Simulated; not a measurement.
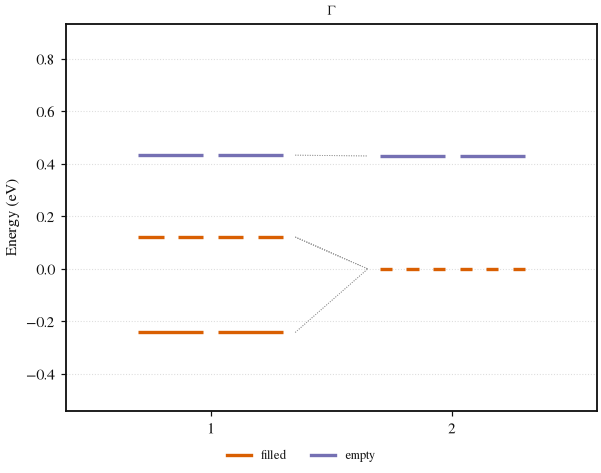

Levels at Γ, each bar one state with spin counted. Zero is the valence top without spin-orbit coupling, and the two sets are aligned on the mean of the six top valence states at Γ.

System: zincblende CdSe, space group F-43m, 2 atoms in the primitive cell, volume scaled by a factor 1.06; cubic a = 6.261 Å. Run without spin-orbit coupling: PBE with D3(BJ) dispersion, built-in PAW, 8×8×8 k mesh, 420 eV cutoff, Fermi-Dirac smearing of 0.05 eV. Run with it: PBE, built-in PAW, 8×8×8 k mesh, 420 eV cutoff, Fermi-Dirac smearing of 0.05 eV. Neither carries moments.

Which column includes spin-orbit coupling?

Column 1: it splits levels that are degenerate in column 2.

How does spin-orbit coupling split the valence top at Γ?

The threefold valence top at Γ (six states with spin) splits into a fourfold level on top and a twofold one 0.36 eV below it, the split-off level.

What happens to the direct gaps?

The vertical gap goes from 0.43 to 0.31 eV at Γ. A third of the splitting is 0.12 eV, which accounts for the change at Γ: the fourfold level rises by about that much.

And the smallest gap over all k points computed?

It narrows from 0.43 eV (valence top at Γ, conduction bottom at Γ) to 0.31 eV.

LDA, GGA and most meta-GGA functionals understate gaps. The usual form of CdSe is wurtzite, though both occur.

Wall time of the runs with 2 atoms in the input: PBE+D3(BJ) single point, 2.7 s on 2 threads of Arm Neoverse V1; PBE single point with spin-orbit coupling, 4.6 s on 2 threads of Intel Xeon 6975P-C (Granite Rapids). Launch command: `dft run input.yaml --threads 2 --pin off --max-ram 5120MiB --backend cpu --events-out ev --progress --plain --runs-dir out`. Each time covers all that its run computed. The hosts were shared, and the program was a development build.
